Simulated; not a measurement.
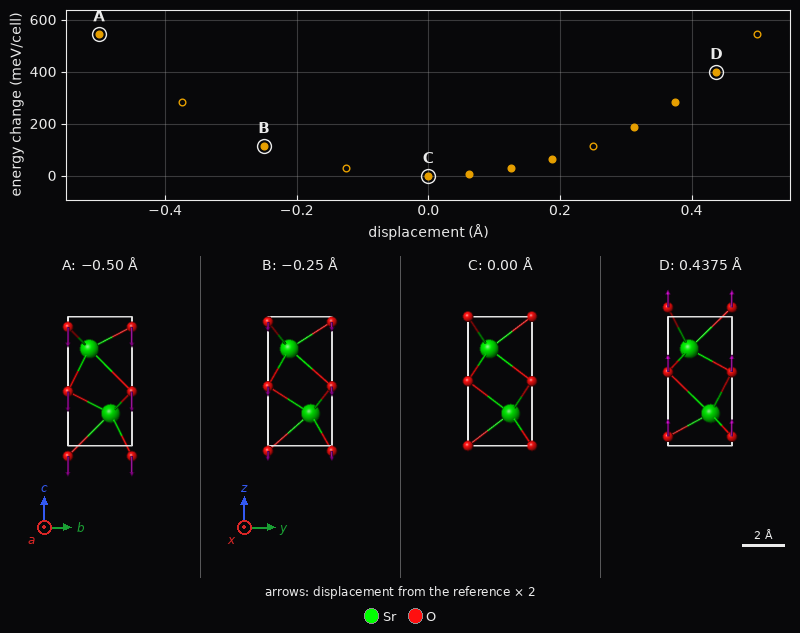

Energy scan for a crystal of SrO (P6_3/mmc), in which the whole O sublattice is shifted rigidly, along Cartesian [0 0 1], all else fixed. The lettered frames are marked on the plot. Hollow markers are points alike by symmetry, not computed again. A ball-and-stick model of the cell of the calculation, seen along the a axis. Purple arrows: displacements from the reference.

All numbers below come from DFT LDA, scalar-relativistic, plane waves, PAW. Settings: plane-wave cutoff 420 eV; k-point mesh 9 × 9 × 4; occupations gaussian; smearing width 0.05 eV; no spin polarisation. Energies (free energies at the smearing named) are counted from the cell as listed in its source, which wasn't relaxed.

Question: What does the scan show?

Answer: Of the computed points the lowest is at the displacement 0.00 Å, 0 meV/cell. A fit over the points gives a curvature at zero of about 3.5 eV/Å² per cell. The well is symmetric. At the highest point the shortest interatomic distance is 2.31 Å, against 2.57 Å in the reference. The distortion takes the space group from P6_3/mmc to P6_3mc.

Timing: 9 of the runs behind this (LDA single point; inputs of 4 atoms) took 2.5 to 3.8 s of wall time each (median 3.5 s), on one thread (processor not recorded). The program was a development build.
